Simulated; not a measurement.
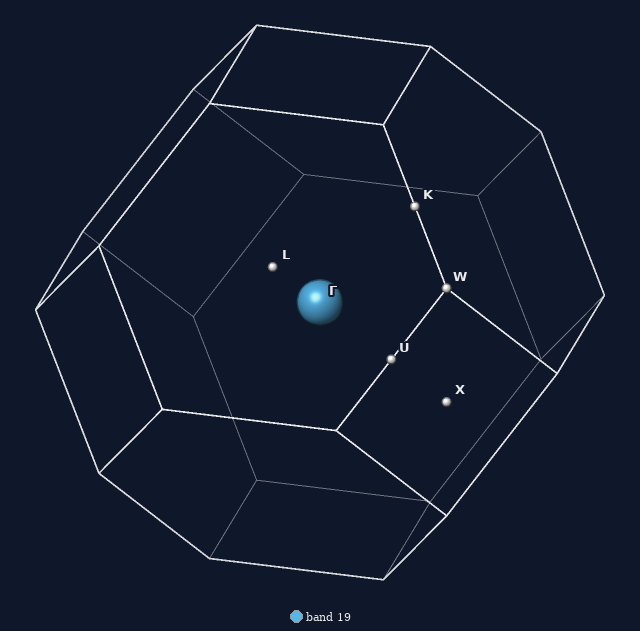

Constant-energy surfaces of CuI (F-43m), 0.20 eV above the conduction-band minimum (one colour a band).

Theory: DFT PBE, scalar-relativistic, plane waves, PAW; levels and slopes on a dense k mesh at the converged density. No spin polarisation. k mesh for the levels: 34×34×34. The geometry was not relaxed.

Masses come from a second pass at points close to the extrema; at the energies drawn a band may no longer be parabolic.

Question: Where are the valleys, how many are there, and what are their masses?

Answer: Band 19 forms the conduction edge. Within this energy: one minimum at Γ, mass 0.15 mₑ in all directions.

Where one band's surface lies inside another's, the outer one hides all or part of it.

Spin-orbit coupling, left out here, can change the gap, its kind, the place of the band edges and the masses, since the compound holds I.

The run behind this (2 atoms in its input) took 1.7 min of wall time on one thread of Arm Neoverse V2, with a peak memory of 0.85 GiB. The host was shared with other jobs. The program was a development build.
